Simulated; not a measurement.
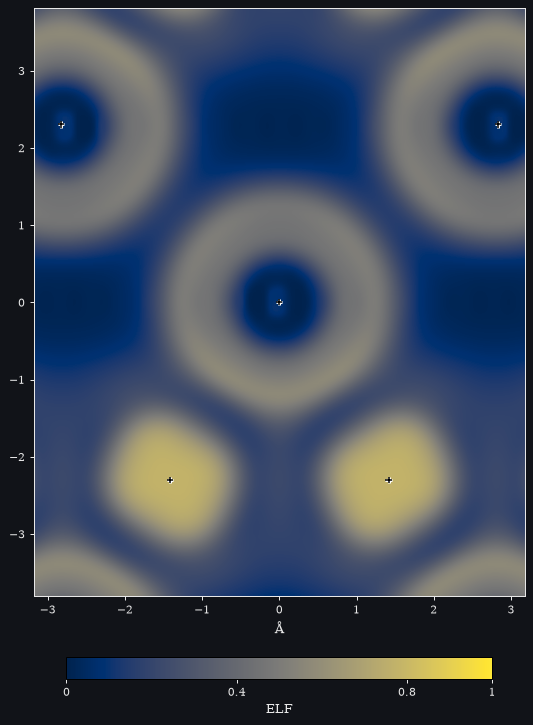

The ELF on a plane through atoms (crosses mark nuclei in the plane).

Theory: DFT r2SCAN, scalar-relativistic, plane waves, PAW.

Candidates:
A. VRu, a = 3.37 Å, b = 3.37 Å, c = 2.38 Å, α = 90.00°, β = 90.00°, γ = 90.00°. Space group P4/mmm; computed pressure about 14 GPa in this cell; the program warned that a starting moment wasn't kept; spin-polarised.
B. TiRh, a = 3.14 Å, b = 3.14 Å, c = 3.43 Å, α = 90.00°, β = 90.00°, γ = 90.00°. Space group P4/mmm; changed on purpose from its base cell (strain +0.050 along x and y, +0.025 along z, atoms carried along); computed pressure about −21 GPa in this cell; computed without spin polarisation.
C. TeRh, a = 3.99 Å, b = 3.99 Å, c = 5.66 Å, α = 90.00°, β = 90.00°, γ = 120.00°. Space group P6₃/mmc; computed pressure about 3 GPa in this cell; computed without spin polarisation.

Which candidate gave the map?

Answer. Candidate C: TeRh on the (110) plane of the conventional cell, which holds Te and Rh. Te–Rh (2.70 Å): the ELF is about 0.45 at the midpoint.

Run times: 3 timed runs behind this (r2SCAN single point; inputs of 2 to 4 atoms) needed 34 s to 3.9 min of wall time each, on one thread of Arm Neoverse V1. The hosts were shared with other jobs. The program was a development build.
